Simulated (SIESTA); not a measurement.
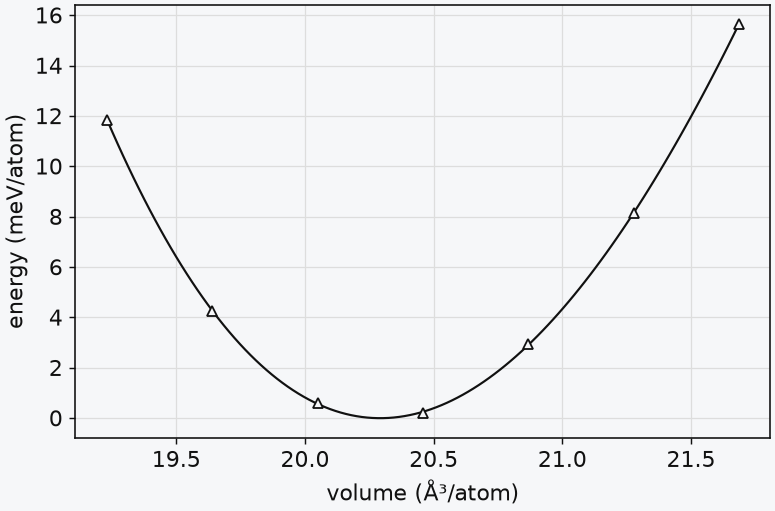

The figure shows the energy against volume for AgCl, space group Fm-3m (No. 225).

The given structure:
```xyz
2
Lattice="0.0000 2.7350 2.7350 2.7350 0.0000 2.7350 2.7350 2.7350 0.0000" Properties=species:S:1:pos:R:3 pbc="T T T"
Ag    0.0000    0.0000    0.0000
Cl    2.7350    2.7350    2.7350
```

Method: DFT in numerical atomic orbitals with pseudopotentials, no spin polarisation; energies at scaled volumes of the given cell, shape and fractions fixed, counted from the fit's minimum, third-order Birch-Murnaghan fit (SIESTA 5.4.2). Level: PBEsol.

```
         setting                                                                     value
          k mesh                                                                     8×8×8
     occupations                                                               Fermi–Dirac
  smearing width                                                                   0.05 eV
      potentials  PseudoDojo 0.4 standard, converted to PSML, two zetas on semicore shells
program settings                                             basis DZP, mesh cutoff 800 Ry
```

This calculation gives: equilibrium volume 20.29 Å³/atom and bulk modulus 60.7 GPa.

Now the level changes from PBEsol to LDA. Predict the effect.

The equilibrium volume falls from 20.29 to 19.35 Å³/atom (−4.6 %) and the bulk modulus rises from 60.7 to 72.7 GPa (+20 %).

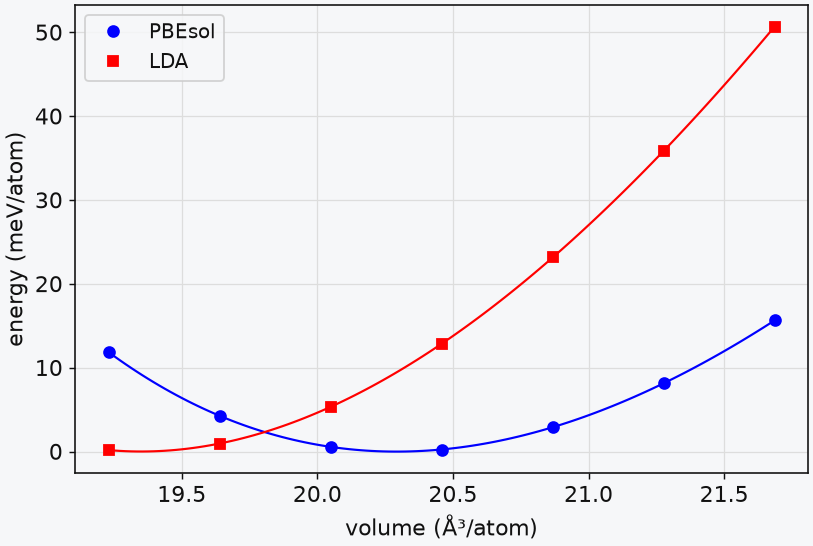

The two results together.

For both, limits of the calculation: mulliken charges mean little with such far-reaching orbitals; short basis over semicore shells.

V0 and the bulk modulus come from third-order Birch–Murnaghan fits.

Wall time of the runs with 2 atoms in the input: LDA single point (7 runs), 18 to 23 s each; PBEsol single point (7 runs), 34 to 41 s each; LDA equation of state, 2.4 min; PBEsol equation of state, 4.4 min. They ran on one thread of Arm Neoverse V2 or Intel Xeon Platinum 8259CL (Skylake/Cascade Lake). The times give a sense of scale, and aren't a controlled comparison. The hosts were shared with other jobs.
